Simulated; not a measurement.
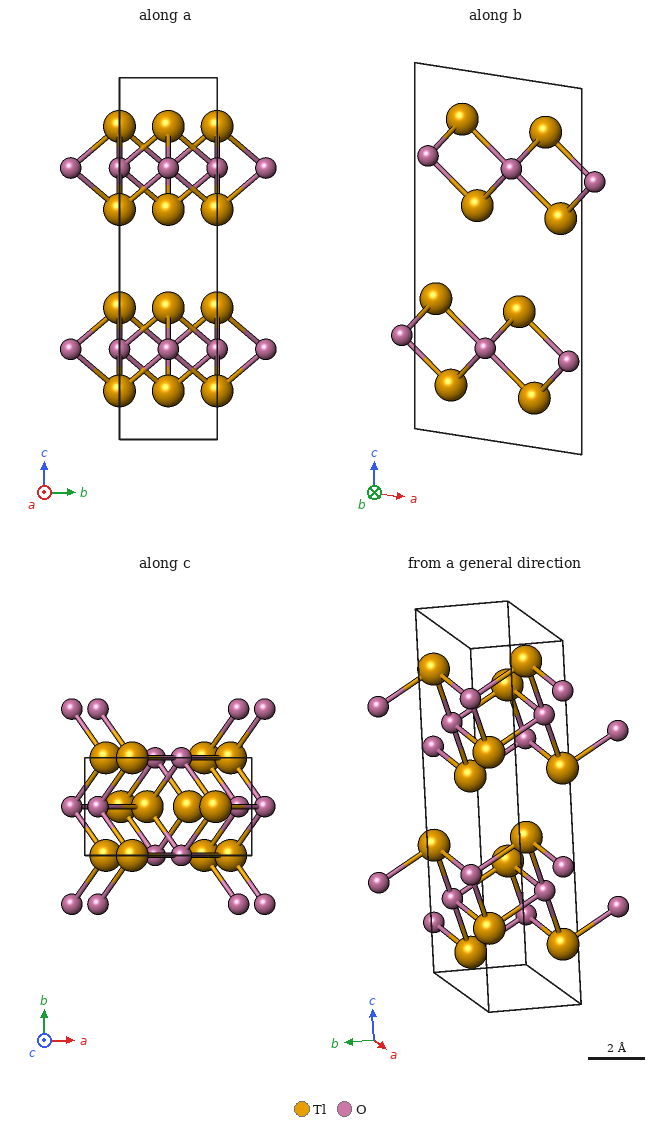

A ball-and-stick rendering, viewed along the a axis, along the b axis, along the c axis and from a general direction. Atoms at the boundary of the conventional unit cell (the box) are drawn once for each face, edge or corner they touch. Some neighbours outside the box are added.

Bond cut-offs: O–Tl up to 2.74 Å (cut-off distances).

The composition is Tl₂O.

**What is Tl bonded to?**

Three O in a trigonal pyramidal arrangement at about 2.5 Å.

**What kind of network do the bonds form?**

The bonds build Tl2O layers parallel to (001).

Origin of the cell: a structure listed in the Materials Project. Earlier steps of the study may have refined or changed the cell and positions. It went into a calculation with the program.

The PBE+D3(BJ) single point behind this (6 atoms in its input) needed 9 s on one thread of Arm Neoverse V1, with a peak memory of 0.4 GiB. The host was shared, so the time is rough. The program was a development build.
